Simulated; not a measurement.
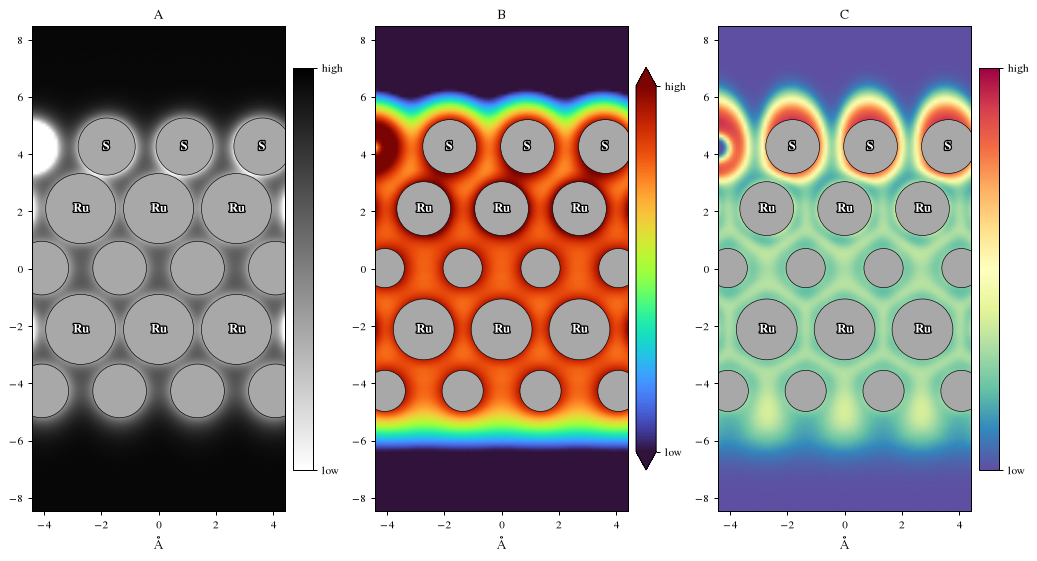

Ru₄S (slab): 3 fields on the (100) plane of the calculation cell, a cut from vacuum to vacuum, with unlabelled colour scales. Grey discs cover the atomic cores.

Relaxed with some atoms or directions held in place (force components of up to 0.6 eV/Å remain); computed without spin polarisation; PAW files of the earlier set (soft_1).

Level of theory: DFT PBE, scalar-relativistic, plane waves, PAW.

Question: Match the panels to the quantities (electron localisation function, electrostatic potential energy of an electron and valence pseudo-density).

Answer: Panel A: electrostatic potential energy of an electron (low next to the atoms, rising into the space between them). Panel B: valence pseudo-density. Panel C: electron localisation function. From the grid: Ru–S (2.35 Å): ρ at the midpoint is about 0.65 e/Å³; the ELF peaks at about 0.85 in the valence shell of S, 0.8 Å from its nucleus, and is about 0.40 at the midpoint. Ru–Ru (2.72 Å): the density is about 0.38 e/Å³ at the midpoint; the ELF is about 0.30 at the midpoint; no localised pair shows between them.

The PBE relaxation behind this (5 atoms in its input) took 2.4 min of wall time on one thread of Intel Xeon Platinum 8259CL (Skylake/Cascade Lake), with a peak memory of 0.64 GiB. Command: `dft run input.yaml --threads 1 --pin off --max-ram 3072MiB --backend cpu --events-out ev --progress --plain --runs-dir out`. The host was shared, and the program was a development build.
